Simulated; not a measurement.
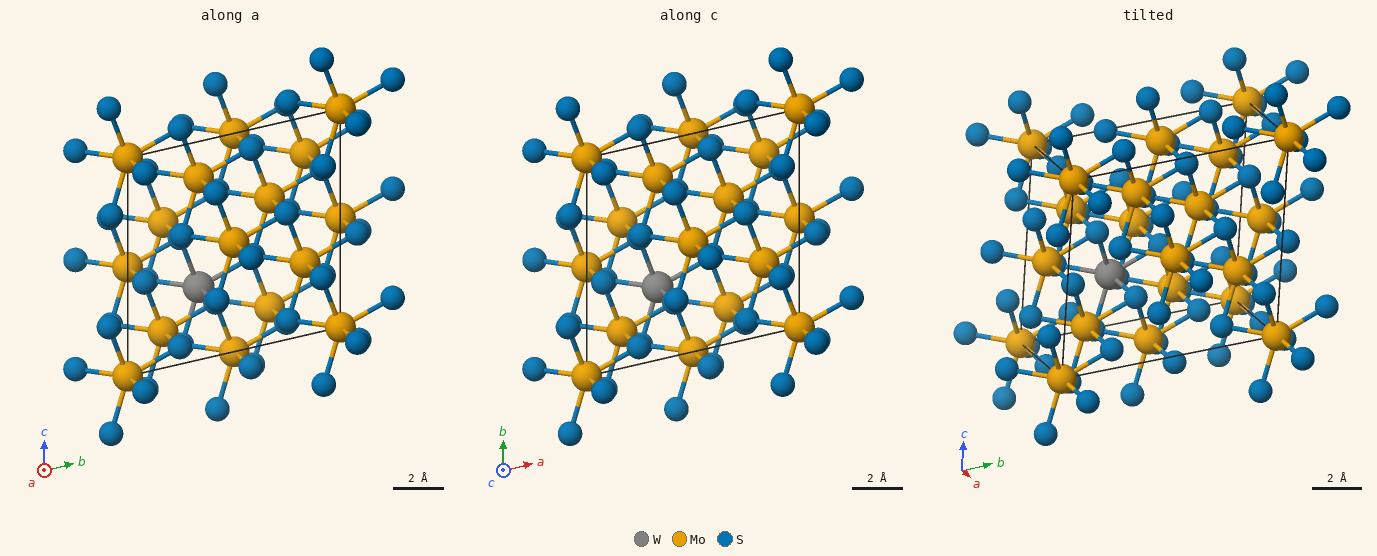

View along the a axis, along the c axis and slightly off an axis, drawn as a ball-and-stick model. One simulation cell is framed, with atoms on its boundary repeated. Some atoms of the next cells are drawn as well.

The material is Mo11WS24. The structure has R32 (No. 155) symmetry and a rhombohedral (trigonal R) lattice. Cell content: 11 Mo, 1 W, 24 S, that is 1 formula unit. Each W atom is coordinated by six S in a trigonal prismatic arrangement at about 2.4 Å. Mo bonds to six S in a trigonal prismatic arrangement at about 2.4 Å. Some metal-metal contacts may not be counted. By contacts within bonding range, the coordination numbers are S 3. Some metal-metal contacts may not be counted. The contacts within bonding distance build Mo11WS24 layers parallel to (111).

The structure comes from a structure listed in the Materials Project, repeated into a supercell with a point defect put in. The atoms were relaxed in a fixed cell with DFT PBE+D3(BJ), scalar-relativistic, plane waves, PAW.

Time and hardware: the PBE+D3(BJ) relaxation behind this (36 atoms in its input) needed 85 s of wall time on 4 threads of Intel Xeon Platinum 8223CL (Skylake/Cascade Lake), with a peak memory of 2.6 GiB. The host was shared, and the program was a development build.
